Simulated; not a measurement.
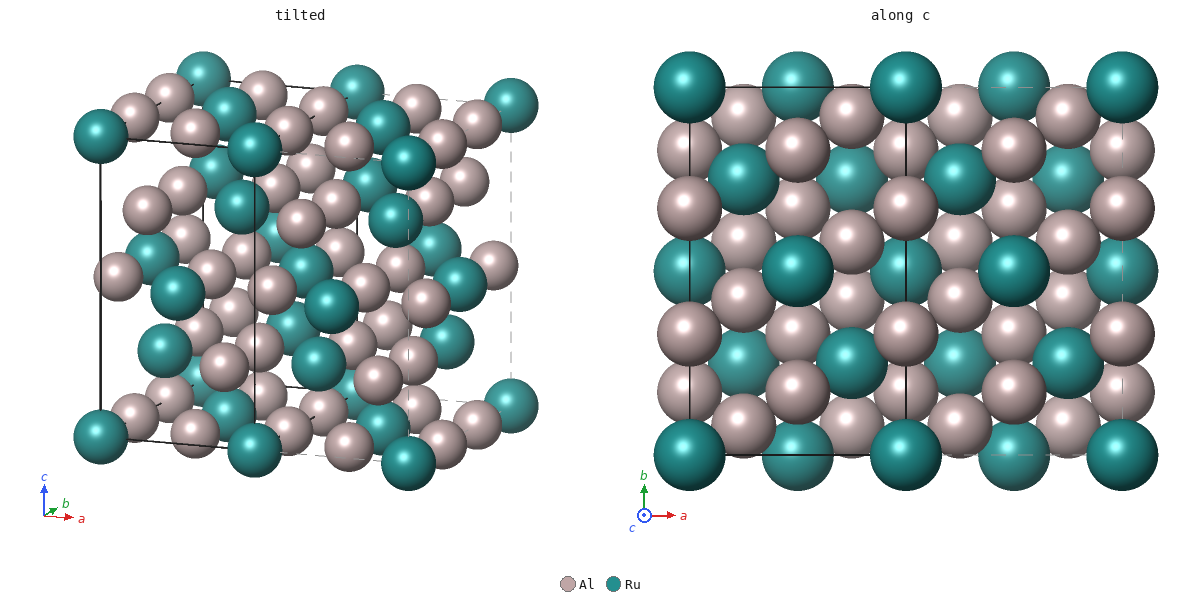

The crystal in a spheres-only representation, seen slightly off an axis and along the c axis. 2×1×1 cells are drawn; the solid outline is the conventional unit cell. Cell: a = 4.738 Å, b = 8.053 Å, c = 8.835 Å, α = 90.00°, β = 90.00°, γ = 90.00°.

Chemical formula Al$_{2}$Ru. It takes space group Fddd (No. 70) on a face-centred orthorhombic lattice. The cell has 24 atoms, namely 16 Al, 8 Ru. Al is surrounded by five Al and five Ru (about 2.6 to 2.8 Å to Al, 2.6 to 2.7 Å to Ru). Ru is linked to ten Al at about 2.6 to 2.7 Å.

The model was built from a structure listed in the Materials Project. Earlier steps of the study, as a rule a relaxation of our own, may have changed the cell and positions, so they can lie some per cent off the listed ones. It went into a calculation with the program.
